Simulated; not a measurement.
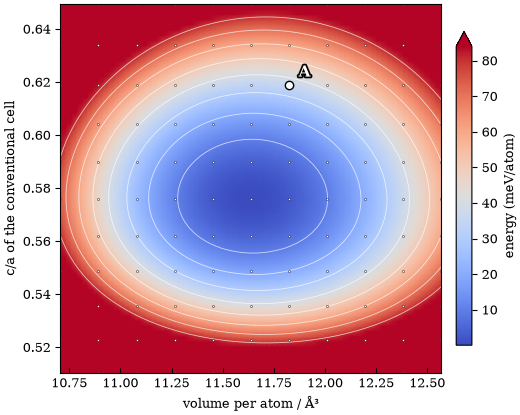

TaO₂ (P4_2/mnm, No. 136; 6 atoms in the cell). The energy is mapped over volume and the cell's shape. Coordinates scanned: (1) volume per atom; (2) c/a of the conventional cell. Nothing is relaxed (fractional coordinates fixed). Grid: 11 × 11 points. Points are written as (first, second). All energies are given in meV/atom relative to the lowest grid point. Theory: DFT PBEsol, scalar-relativistic, plane waves, PAW. Settings: cutoff 520 eV, k-mesh 10×10×16 in the order of the run's cell vectors, gaussian smearing 0.15 eV, no spin polarisation.

Drawn: a smooth colour map with a few white contour lines, dots at the grid points, one colour for all values above the top of the scale, the point A. Between grid points the surface is interpolated.

### Is A at rest? If not, where is it pushed?

A, at (11.824 Å³, 0.619), is not a stationary point. The computed force is 23 meV/atom for each Å³ towards smaller values of volume per atom and 1400 meV/atom for each unit towards smaller values of c/a of the conventional cell.

PAW datasets: the set soft_1.

Cost: a run of the calculation behind this (6 atoms in its input) took 19 min on 4 threads of Arm Neoverse V1. Command: `dft run input.yaml --threads 4 --pin off --max-ram 8192MiB --backend cpu --events-out ev --progress --plain --runs-dir out`. The host was shared, so the time is rough. The program was a development build.
